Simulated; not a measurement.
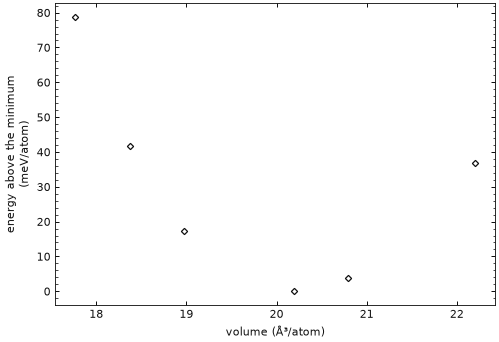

The plot gives the computed energy above the minimum against volume for ZnS, space group P6_3mc (No. 186).

Cell as given: a = 3.845 Å, b = 3.845 Å, c = 6.305 Å, α = 90.00°, β = 90.00°, γ = 120.00°; 4 atoms.

Computed with an electronic-structure code: third-order Birch-Murnaghan fit to density functional energies at scaled volumes of the given relaxed cell, shape and atoms relaxed at each volume (as far as symmetry leaves them free); energies count from the fitted minimum; plane waves with PAW datasets, Γ-centred k mesh. Level: PBE, no spin polarisation.

wave cutoff 420 eV; k mesh 12×12×6; occupations Gaussian; smearing width 0.02 eV.

The points at volume 19.582 Å³/atom and 21.399 Å³/atom are left out of the plot. What values does the calculation give there?

```
volume (Å³/atom)  energy above the minimum (meV/atom)
          19.582                                  4.1
          21.399                                 14.2
```

Time and hardware: 8 of the runs behind this (inputs of 4 atoms) took 22 to 46 s of wall time each (median 36 s), on one thread of Arm Neoverse V2 or Intel Xeon Platinum 8259CL (Skylake/Cascade Lake). The hosts were shared, so the times are rough. The program was a development build.
